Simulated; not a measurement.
# GdSi7O16 (charge −1): geometry relaxation (part 3 of 3)

The same run, continued: GdSi7O16 (defect cell, 24 atoms in the cell, total charge −1); DFT PBE, scalar-relativistic, plane waves, PAW, spin-polarised; cutoff 420 eV, 2×2×2 k-mesh, Gaussian smearing of 0.02 eV, collinear spins. The structure derives from a Materials Project entry. It belongs to a series of runs on one base structure; here: Gd_Si, charge -1, atoms relaxed at the host's cell.

Geometry of the input (Å; fractional positions):
```
-5.0263  5.0263  0.0000
5.0263  5.0263  0.0000
0.0000  0.0000  -7.3717
Gd 0.5000  0.0000  0.5000
Si 1.0000  0.0000  0.0785
Si 1.0000  0.5000  0.5000
Si 0.5000  0.5000  -0.0785
Si 0.7152  0.2993  0.2319
Si 0.2007  0.2152  0.7681
Si 0.2848  0.7007  0.2319
Si 0.7993  0.7848  0.7681
O  0.5210  0.2428  0.3296
O  0.0991  0.1682  0.9612
O  0.1715  0.5579  0.3663
O  0.6070  0.6573  0.7967
O  0.6682  0.4009  0.0388
O  0.0579  0.3285  0.6337
O  0.1573  0.8930  0.2033
O  0.7428  0.9790  0.6704
O  0.8427  0.1070  0.2033
O  0.2572  0.0210  0.6704
O  0.3318  0.5991  0.0388
O  0.9421  0.6715  0.6337
O  0.8285  0.4421  0.3663
O  0.3930  0.3427  0.7967
O  0.4790  0.7572  0.3296
O  0.9009  0.8318  0.9612
```

**Output, continued**
```
--- Relaxed structure (6 steps of the walk, 6 accepted, 0 SCFs on fresh bases) ---
  F+E_penalty+E_count = -22884.85566979 eV   max|allowed force component| = 1.869e-2 eV/Å
  atoms:
    - { symbol: Gd, position: [0.5, 0.0, 0.5000000000000001] }
    - { symbol: Si, position: [1.0, 0.0, 0.07570730319924382] }
    - { symbol: Si, position: [1.0, 0.5000000000000001, 0.5000000000000001] }
    - { symbol: Si, position: [0.5, 0.5, -0.07570730319924382] }
    - { symbol: Si, position: [0.7115392760898197, 0.29712665845488806, 0.23379992164895883] }
    - { symbol: Si, position: [0.20287334154511194, 0.2115392760898197, 0.7662000783510413] }
    - { symbol: Si, position: [0.28846072391018035, 0.702873341545112, 0.23379992164895883] }
    - { symbol: Si, position: [0.7971266584548881, 0.7884607239101803, 0.7662000783510413] }
    - { symbol: O, position: [0.5169861379865293, 0.24006604251782698, 0.3250994871451246] }
    - { symbol: O, position: [0.09532387396373315, 0.17096677116129955, 0.9592858462250967] }
    - { symbol: O, position: [0.16988278724855765, 0.5641230659580682, 0.3677936946054273] }
    - { symbol: O, position: [0.6049607223183294, 0.658944521037058, 0.7994545687914884] }
    - { symbol: O, position: [0.6709667711612994, 0.4046761260362668, 0.04071415377490344] }
    - { symbol: O, position: [0.06412306595806821, 0.3301172127514423, 0.6322063053945727] }
    - { symbol: O, position: [0.15894452103705814, 0.8950392776816709, 0.20054543120851176] }
    - { symbol: O, position: [0.740066042517827, 0.9830138620134711, 0.6749005128548755] }
    - { symbol: O, position: [0.8410554789629421, 0.10496072231832926, 0.20054543120851176] }
    - { symbol: O, position: [0.2599339574821731, 0.01698613798652912, 0.6749005128548755] }
    - { symbol: O, position: [0.3290332288387006, 0.5953238739637332, 0.04071415377490344] }
    - { symbol: O, position: [0.9358769340419316, 0.6698827872485574, 0.6322063053945727] }
    - { symbol: O, position: [0.8301172127514425, 0.4358769340419319, 0.3677936946054273] }
    - { symbol: O, position: [0.3950392776816707, 0.34105547896294197, 0.7994545687914884] }
    - { symbol: O, position: [0.4830138620134709, 0.7599339574821731, 0.3250994871451246] }
    - { symbol: O, position: [0.9046761260362669, 0.8290332288387005, 0.9592858462250967] }
--- Löwdin populations: 24 sites ---
  site symbol       q [e]    m [muB]
     0     Gd     16.8871     6.9666
     1     Si      2.2283     0.0001
     2     Si      2.2158     0.0000
     3     Si      2.2283     0.0001
     4     Si      2.2723     0.0009
     5     Si      2.2723     0.0009
     6     Si      2.2723     0.0009
     7     Si      2.2723     0.0009
     8      O      6.7625     0.0046
     9      O      6.8004    -0.0000
    10      O      6.8054     0.0003
    11      O      6.8029     0.0011
    12      O      6.8004    -0.0000
    13      O      6.8054     0.0003
    14      O      6.8029     0.0011
    15      O      6.7625     0.0046
    16      O      6.8029     0.0011
    17      O      6.7625     0.0046
    18      O      6.8004    -0.0000
    19      O      6.8054     0.0003
    20      O      6.8054     0.0003
    21      O      6.8029     0.0011
    22      O      6.7625     0.0046
    23      O      6.8004    -0.0000
  spilling = 0.011655 (of n_electrons = 143.000000)
--- Occupation matrices: 1 shell (Löwdin-built; ε = 2.00e-2, provisional) ---
  Gd0 f_4F: site group S4 (-4)
  Gd0 f_4F up     Tr n = 6.9925  λ = 0.996 0.999 0.999 0.999 1.000 1.000 1.000  [7× z3 0.14 (T1 0.43) E(0.57)]
  Gd0 f_4F dn     Tr n = 0.1324  λ = 0.012 0.012 0.014 0.016 0.021 0.021 0.036  [7× z3 0.14 (T1 0.43) E(0.57)]
  Tr n, λ and their labels are of the run-group-symmetrised matrices; stabiliser: 4 of 8 elements of G0×{1,Θ} (closed), max defect 4.1e-15 at τ = 4.2e-3
```

**File populations.tsv**
```
# site	symbol	l	j	q_up	q_dn
# orbitals = lowdin
# n_electrons = 143.000000
# spilling = 0.011655
# projection_atom_Gd: [Kr 4d10] 4f7 5s2 5p6 5d1 6s2
0	Gd	0_5S	-	0.989463	0.990226
0	Gd	0_6S	-	0.142209	0.122280
0	Gd	1_5P	-	2.982685	2.977660
0	Gd	2_5D	-	0.819959	0.737730
0	Gd	3_4F	-	6.992534	0.132386
1	Si	0_3S	-	0.352026	0.351992
1	Si	1_3P	-	0.762169	0.762089
2	Si	0_3S	-	0.343666	0.343679
2	Si	1_3P	-	0.764264	0.764232
3	Si	0_3S	-	0.352026	0.351992
3	Si	1_3P	-	0.762169	0.762089
4	Si	0_3S	-	0.353850	0.353789
4	Si	1_3P	-	0.782715	0.781924
5	Si	0_3S	-	0.353850	0.353789
5	Si	1_3P	-	0.782715	0.781924
6	Si	0_3S	-	0.353850	0.353789
6	Si	1_3P	-	0.782715	0.781924
7	Si	0_3S	-	0.353850	0.353789
7	Si	1_3P	-	0.782715	0.781924
8	O	0_2S	-	0.837990	0.838356
8	O	1_2P	-	2.545570	2.540555
9	O	0_2S	-	0.808198	0.808186
9	O	1_2P	-	2.592007	2.592039
10	O	0_2S	-	0.799608	0.799577
10	O	1_2P	-	2.603246	2.602940
11	O	0_2S	-	0.808349	0.807982
11	O	1_2P	-	2.593675	2.592903
12	O	0_2S	-	0.808198	0.808186
12	O	1_2P	-	2.592007	2.592039
13	O	0_2S	-	0.799608	0.799577
13	O	1_2P	-	2.603246	2.602940
14	O	0_2S	-	0.808349	0.807982
14	O	1_2P	-	2.593675	2.592903
15	O	0_2S	-	0.837990	0.838356
15	O	1_2P	-	2.545570	2.540555
16	O	0_2S	-	0.808349	0.807982
16	O	1_2P	-	2.593675	2.592903
17	O	0_2S	-	0.837990	0.838356
17	O	1_2P	-	2.545570	2.540555
18	O	0_2S	-	0.808198	0.808186
18	O	1_2P	-	2.592007	2.592039
19	O	0_2S	-	0.799608	0.799577
19	O	1_2P	-	2.603246	2.602940
20	O	0_2S	-	0.799608	0.799577
20	O	1_2P	-	2.603246	2.602940
21	O	0_2S	-	0.808349	0.807982
21	O	1_2P	-	2.593675	2.592903
22	O	0_2S	-	0.837990	0.838356
22	O	1_2P	-	2.545570	2.540555
23	O	0_2S	-	0.808198	0.808186
23	O	1_2P	-	2.592007	2.592039
```

**Trajectory as extended XYZ (Å, eV, eV/Å), 6 frames, from step=1 to step=6**
```
24
Lattice="-5.0263 5.0263 0.0000 5.0263 5.0263 0.0000 0.0000 0.0000 -7.3717" Properties=species:S:1:pos:R:3:forces:R:3 step=1 energy=-22884.76649
Gd   -2.5131    2.5131   -3.6859    0.0000   0.0000   0.0000
Si   -5.0263    5.0263   -0.5783    0.0000   0.0000   0.0782
Si   -2.5131    7.5394   -3.6859    0.0000   0.0000   0.0000
Si    0.0000    5.0263    0.5783    0.0000   0.0000  -0.0782
Si   -2.0905    5.0995   -1.7098    0.5900  -0.7720  -0.8785
Si    0.0732    2.0905   -5.6619   -0.7720  -0.5900   0.8785
Si    2.0905    4.9531   -1.7098   -0.5900   0.7720  -0.8785
Si   -0.0732    7.9621   -5.6619    0.7720   0.5900   0.8785
O    -1.3984    3.8393   -2.4301   -0.2220   0.3360   0.3811
O     0.3472    1.3433   -7.0854    0.1655  -0.0660  -0.2957
O     1.9423    3.6660   -2.7004    0.1045  -0.1540   0.0233
O     0.2529    6.3550   -5.8728   -0.0885  -0.2724  -0.1678
O    -1.3433    5.3735   -0.2863    0.0660   0.1655   0.2957
O     1.3603    1.9423   -4.6713    0.1540   0.1045  -0.0233
O     3.6976    5.2792   -1.4989    0.2724  -0.0885   0.1678
O     1.1870    8.6541   -4.9417   -0.3360  -0.2220  -0.3811
O    -3.6976    4.7734   -1.4989   -0.2724   0.0885   0.1678
O    -1.1870    1.3984   -4.9417    0.3360   0.2220  -0.3811
O     1.3433    4.6791   -0.2863   -0.0660  -0.1655   0.2957
O    -1.3603    8.1103   -4.6713   -0.1540  -0.1045  -0.0233
O    -1.9423    6.3866   -2.7004   -0.1045   0.1540   0.0233
O    -0.2529    3.6976   -5.8728    0.0885   0.2724  -0.1678
O     1.3984    6.2133   -2.4301    0.2220  -0.3360   0.3811
O    -0.3472    8.7093   -7.0854   -0.1655   0.0660  -0.2957
24
Lattice="-5.0263 5.0263 0.0000 5.0263 5.0263 0.0000 0.0000 0.0000 -7.3717" Properties=species:S:1:pos:R:3:forces:R:3 step=2 energy=-22884.81649
Gd   -2.5131    2.5131   -3.6859    0.0000   0.0000   0.0000
Si   -5.0263    5.0263   -0.5737    0.0000   0.0000   0.0599
Si   -2.5131    7.5394   -3.6859    0.0000   0.0000   0.0000
Si    0.0000    5.0263    0.5737    0.0000   0.0000  -0.0599
Si   -2.0861    5.0894   -1.7183    0.3898  -0.5029  -0.5432
Si    0.0631    2.0861   -5.6534   -0.5029  -0.3898   0.5432
Si    2.0861    4.9632   -1.7183   -0.3898   0.5029  -0.5432
Si   -0.0631    7.9665   -5.6534    0.5029   0.3898   0.5432
O    -1.3969    3.8255   -2.4202   -0.1339   0.2532   0.2435
O     0.3483    1.3424   -7.0806    0.1428  -0.0411  -0.2059
O     1.9433    3.6703   -2.7047    0.0985  -0.0875   0.0231
O     0.2545    6.3546   -5.8766   -0.0829  -0.1560  -0.0971
O    -1.3424    5.3746   -0.2911    0.0411   0.1428   0.2059
O     1.3560    1.9433   -4.6671    0.0875   0.0985  -0.0231
O     3.6980    5.2808   -1.4951    0.1560  -0.0829   0.0971
O     1.2008    8.6557   -4.9515   -0.2532  -0.1339  -0.2435
O    -3.6980    4.7717   -1.4951   -0.1560   0.0829   0.0971
O    -1.2008    1.3969   -4.9515    0.2532   0.1339  -0.2435
O     1.3424    4.6780   -0.2911   -0.0411  -0.1428   0.2059
O    -1.3560    8.1093   -4.6671   -0.0875  -0.0985  -0.0231
O    -1.9433    6.3823   -2.7047   -0.0985   0.0875   0.0231
O    -0.2545    3.6980   -5.8766    0.0829   0.1560  -0.0971
O     1.3969    6.2271   -2.4202    0.1339  -0.2532   0.2435
O    -0.3483    8.7102   -7.0806   -0.1428   0.0411  -0.2059
24
Lattice="-5.0263 5.0263 0.0000 5.0263 5.0263 0.0000 0.0000 0.0000 -7.3717" Properties=species:S:1:pos:R:3:forces:R:3 step=3 energy=-22884.84988
Gd   -2.5131    2.5131   -3.6859    0.0000   0.0000   0.0000
Si   -5.0263    5.0263   -0.5697    0.0000   0.0000   0.0162
Si   -2.5131    7.5394   -3.6859    0.0000   0.0000   0.0000
Si    0.0000    5.0263    0.5697    0.0000   0.0000  -0.0162
Si   -2.0764    5.0775   -1.7298    0.0187   0.0303   0.0754
Si    0.0512    2.0764   -5.6419    0.0303  -0.0187  -0.0754
Si    2.0764    4.9751   -1.7298   -0.0187  -0.0303   0.0754
Si   -0.0512    7.9762   -5.6419   -0.0303   0.0187  -0.0754
O    -1.3904    3.8149   -2.4057    0.0028  -0.1100  -0.0767
O     0.3569    1.3402   -7.0780    0.0599   0.0342   0.0077
O     1.9478    3.6753   -2.7099    0.0516  -0.0022   0.0140
O     0.2535    6.3564   -5.8809   -0.0265  -0.0036   0.0084
O    -1.3402    5.3832   -0.2938   -0.0342   0.0599  -0.0077
O     1.3510    1.9478   -4.6619    0.0022   0.0516  -0.0140
O     3.6962    5.2798   -1.4909    0.0036  -0.0265  -0.0084
O     1.2114    8.6622   -4.9660    0.1100   0.0028   0.0767
O    -3.6962    4.7728   -1.4909   -0.0036   0.0265  -0.0084
O    -1.2114    1.3904   -4.9660   -0.1100  -0.0028   0.0767
O     1.3402    4.6694   -0.2938    0.0342  -0.0599  -0.0077
O    -1.3510    8.1048   -4.6619   -0.0022  -0.0516  -0.0140
O    -1.9478    6.3773   -2.7099   -0.0516   0.0022   0.0140
O    -0.2535    3.6962   -5.8809    0.0265   0.0036   0.0084
O     1.3904    6.2377   -2.4057   -0.0028   0.1100  -0.0767
O    -0.3569    8.7124   -7.0780   -0.0599  -0.0342   0.0077
24
Lattice="-5.0263 5.0263 0.0000 5.0263 5.0263 0.0000 0.0000 0.0000 -7.3717" Properties=species:S:1:pos:R:3:forces:R:3 step=4 energy=-22884.85067
Gd   -2.5131    2.5131   -3.6859    0.0000   0.0000   0.0000
Si   -5.0263    5.0263   -0.5667    0.0000   0.0000  -0.0252
Si   -2.5131    7.5394   -3.6859    0.0000   0.0000   0.0000
Si    0.0000    5.0263    0.5667    0.0000   0.0000   0.0252
Si   -2.0740    5.0739   -1.7273    0.0200   0.0085   0.0137
Si    0.0476    2.0740   -5.6444    0.0085  -0.0200  -0.0137
Si    2.0740    4.9787   -1.7273   -0.0200  -0.0085   0.0137
Si   -0.0476    7.9786   -5.6444   -0.0085   0.0200  -0.0137
O    -1.3852    3.8105   -2.4066   -0.0260   0.0042   0.0226
O     0.3716    1.3423   -7.0782   -0.0412  -0.0808  -0.0067
O     1.9700    3.6820   -2.7100   -0.0391   0.0251   0.0079
O     0.2545    6.3618   -5.8875    0.0614  -0.1863  -0.0466
O    -1.3423    5.3979   -0.2936    0.0808  -0.0412   0.0067
O     1.3443    1.9700   -4.6617   -0.0251  -0.0391  -0.0079
O     3.6907    5.2808   -1.4842    0.1863   0.0614   0.0466
O     1.2158    8.6674   -4.9651   -0.0042  -0.0260  -0.0226
O    -3.6907    4.7718   -1.4842   -0.1863  -0.0614   0.0466
O    -1.2158    1.3852   -4.9651    0.0042   0.0260  -0.0226
O     1.3423    4.6547   -0.2936   -0.0808   0.0412   0.0067
O    -1.3443    8.0826   -4.6617    0.0251   0.0391  -0.0079
O    -1.9700    6.3706   -2.7100    0.0391  -0.0251   0.0079
O    -0.2545    3.6907   -5.8875   -0.0614   0.1863  -0.0466
O     1.3852    6.2421   -2.4066    0.0260  -0.0042   0.0226
O    -0.3716    8.7103   -7.0782    0.0412   0.0808  -0.0067
24
Lattice="-5.0263 5.0263 0.0000 5.0263 5.0263 0.0000 0.0000 0.0000 -7.3717" Properties=species:S:1:pos:R:3:forces:R:3 step=5 energy=-22884.85567
Gd   -2.5131    2.5131   -3.6859    0.0000   0.0000   0.0000
Si   -5.0263    5.0263   -0.5581    0.0000   0.0000  -0.0187
Si   -2.5131    7.5394   -3.6859    0.0000   0.0000   0.0000
Si    0.0000    5.0263    0.5581    0.0000   0.0000   0.0187
Si   -2.0830    5.0699   -1.7235    0.0036  -0.0019  -0.0024
Si    0.0436    2.0830   -5.6482   -0.0019  -0.0036   0.0024
Si    2.0830    4.9827   -1.7235   -0.0036   0.0019  -0.0024
Si   -0.0436    7.9696   -5.6482    0.0019   0.0036   0.0024
O    -1.3919    3.8052   -2.3965   -0.0032  -0.0013  -0.0056
O     0.3802    1.3385   -7.0716   -0.0078  -0.0050  -0.0058
O     1.9816    3.6893   -2.7113    0.0039   0.0043  -0.0078
O     0.2713    6.3528   -5.8934   -0.0003   0.0148  -0.0081
O    -1.3385    5.4065   -0.3001    0.0050  -0.0078   0.0058
O     1.3370    1.9816   -4.6605   -0.0043   0.0039   0.0078
O     3.6998    5.2976   -1.4784   -0.0148  -0.0003   0.0081
O     1.2211    8.6607   -4.9752    0.0013  -0.0032   0.0056
O    -3.6998    4.7550   -1.4784    0.0148   0.0003   0.0081
O    -1.2211    1.3919   -4.9752   -0.0013   0.0032   0.0056
O     1.3385    4.6461   -0.3001   -0.0050   0.0078   0.0058
O    -1.3370    8.0710   -4.6605    0.0043  -0.0039   0.0078
O    -1.9816    6.3633   -2.7113   -0.0039  -0.0043  -0.0078
O    -0.2713    3.6998   -5.8934    0.0003  -0.0148  -0.0081
O     1.3919    6.2474   -2.3965    0.0032   0.0013  -0.0056
O    -0.3802    8.7141   -7.0716    0.0078   0.0050  -0.0058
24
Lattice="-5.0263 5.0263 0.0000 5.0263 5.0263 0.0000 0.0000 0.0000 -7.3717" Properties=species:S:1:pos:R:3:forces:R:3 step=6 energy=-22884.85567
Gd   -2.5131    2.5131   -3.6859    0.0000   0.0000   0.0000
Si   -5.0263    5.0263   -0.5581    0.0000   0.0000  -0.0187
Si   -2.5131    7.5394   -3.6859    0.0000   0.0000   0.0000
Si    0.0000    5.0263    0.5581    0.0000   0.0000   0.0187
Si   -2.0830    5.0699   -1.7235    0.0036  -0.0021  -0.0024
Si    0.0436    2.0830   -5.6482   -0.0021  -0.0036   0.0024
Si    2.0830    4.9827   -1.7235   -0.0036   0.0021  -0.0024
Si   -0.0436    7.9696   -5.6482    0.0021   0.0036   0.0024
O    -1.3919    3.8052   -2.3965   -0.0032  -0.0010  -0.0055
O     0.3802    1.3385   -7.0716   -0.0078  -0.0047  -0.0057
O     1.9816    3.6893   -2.7113    0.0039   0.0043  -0.0078
O     0.2713    6.3528   -5.8934   -0.0005   0.0151  -0.0080
O    -1.3385    5.4065   -0.3001    0.0047  -0.0078   0.0057
O     1.3370    1.9816   -4.6605   -0.0043   0.0039   0.0078
O     3.6998    5.2976   -1.4784   -0.0151  -0.0005   0.0080
O     1.2211    8.6607   -4.9752    0.0010  -0.0032   0.0055
O    -3.6998    4.7550   -1.4784    0.0151   0.0005   0.0080
O    -1.2211    1.3919   -4.9752   -0.0010   0.0032   0.0055
O     1.3385    4.6461   -0.3001   -0.0047   0.0078   0.0057
O    -1.3370    8.0710   -4.6605    0.0043  -0.0039   0.0078
O    -1.9816    6.3633   -2.7113   -0.0039  -0.0043  -0.0078
O    -0.2713    3.6998   -5.8934    0.0005  -0.0151  -0.0080
O     1.3919    6.2474   -2.3965    0.0032   0.0010  -0.0055
O    -0.3802    8.7141   -7.0716    0.0078   0.0047  -0.0057
```

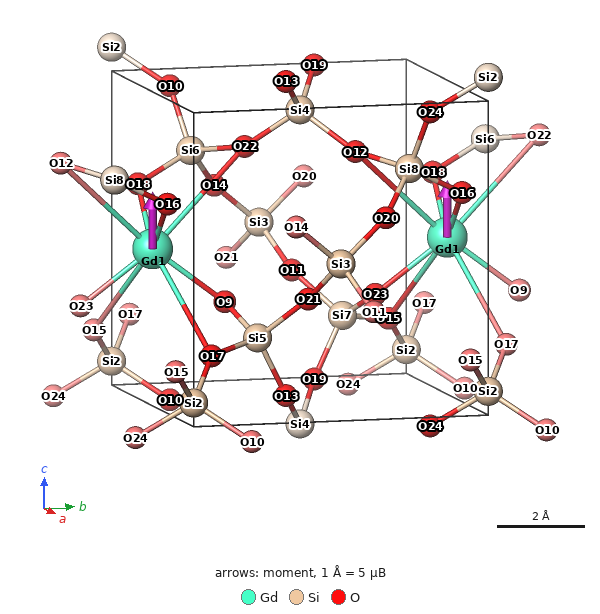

Magnetic moments of the sites as pink arrows (ball-and-stick view of the cell of the calculation, seen slightly off an axis; neighbours outside the cell are drawn fainter; atoms are numbered from 1 in the order of the input); small moments hardly show. The run is collinear, so the axis drawn is arbitrary. Site moments: Gd1 (6.73 μB). They are counted near the atoms and needn't add up to the moment of the cell.

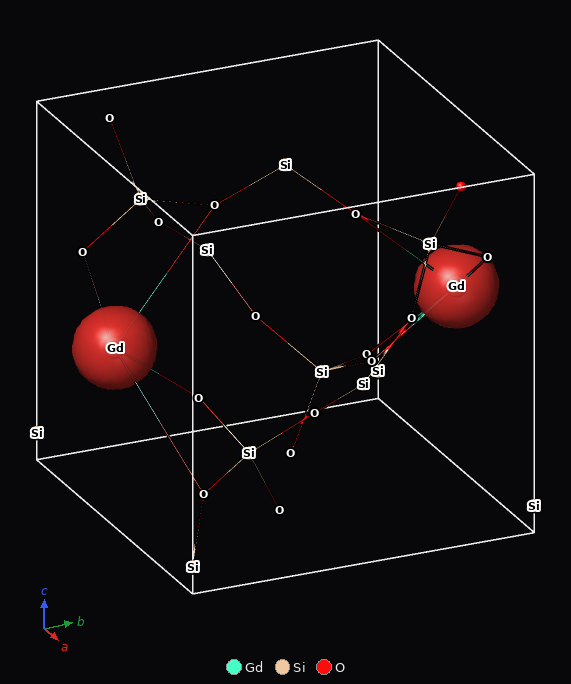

Isosurfaces of the spin density (up minus down) at +0.5 (red) and −0.5 e/Å³ (blue), seen at an oblique angle. Sticks mark near contacts. The outline is the calculation cell. The spin density sits on Gd: +6.7 μB in one cell of 24 atoms: a single local moment. The cell of the calculation (24 atoms) carries 7.0 μB net. Only one sign reaches the isovalue. The fields are those of the smooth PAW valence density.

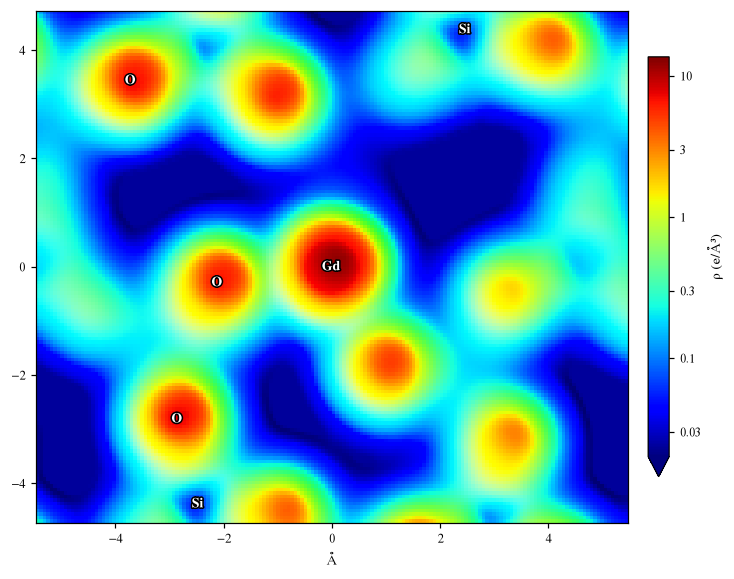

Valence charge density (pseudo) on the (111) plane of the calculation cell. Atoms in the plane: Gd, Si and O. Si–O (1.62 Å): ρ at the midpoint is about 1.2 e/Å³. Gd–O (2.14 Å): ρ is about 0.7 e/Å³ halfway. Si–O (1.62 Å): ρ is about 1.2 e/Å³ halfway. Away from the nuclei the density in this plane falls to 0.003 e/Å³ at its lowest.

**Key numbers**

```csv
quantity,value
outcome,converged
electrons treated,143
free energy,−22884.8557 eV
Fermi energy,4.172 eV
gap on the k-point mesh,4.15 eV
net moment of the cell,7.00 μB
integrated absolute moment,7.05 μB
final volume,372.47 Å³
largest force (length of the vector) at the end,0.019 eV/Å
wall time,12 s (CPU time 79 s)
peak memory,0.75 GiB
```

**Notes**

The electronic state found may not be the lowest one. Semilocal DFT without U tends to delocalise the f electrons of such compounds and to underestimate the gap.

Hardware used: 8 threads of Arm Neoverse V2. The machine was shared, and the program was a development build.
